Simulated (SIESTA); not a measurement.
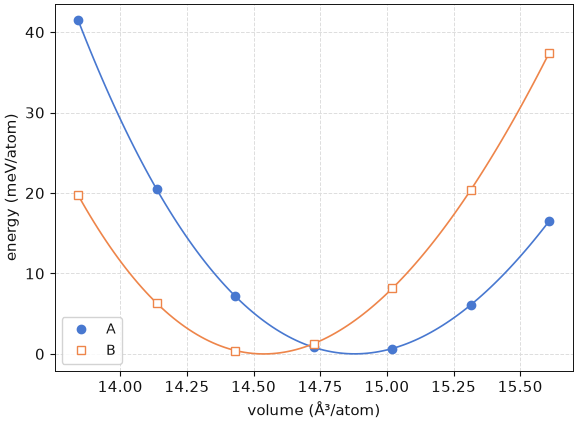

The figure compares two calculations of the energy against volume, each curve from its own zero. The first is for BaZrO₃, space group Pm-3m (No. 221).

The cell holds 5 atoms.

Calculation (SIESTA 5.4.2): DFT in numerical atomic orbitals with pseudopotentials, no spin polarisation; energies at scaled volumes of the given cell, shape and fractions fixed, counted from the fit's minimum, third-order Birch-Murnaghan fit. Level: LDA.

- k mesh: 4×4×4
- occupations: Fermi–Dirac
- smearing width: 0.05 eV
- potentials: PseudoDojo 0.4 standard, converted to PSML, two zetas on semicore shells
- program settings: basis DZP, mesh cutoff 800 Ry

In the second, the level changes from LDA to PBEsol.

### Which of A and B is the second calculation, and what did the change do?

A. The equilibrium volume rises from 14.54 to 14.88 Å³/atom (+2.3 %) and the bulk modulus falls from 173 to 161 GPa (−6.9 %).

For both, limits of the calculation: mulliken charges mean little with such far-reaching orbitals.

V0 and the bulk modulus come from third-order Birch–Murnaghan fits.

Cost: 16 timed runs behind this (inputs of 5 atoms) took 89 s to 30 min of wall time each (median 4 min), on one thread of Arm Neoverse V2 or Intel Xeon at 2.5 GHz (Skylake/Cascade Lake). The hosts were shared, so the times are rough.
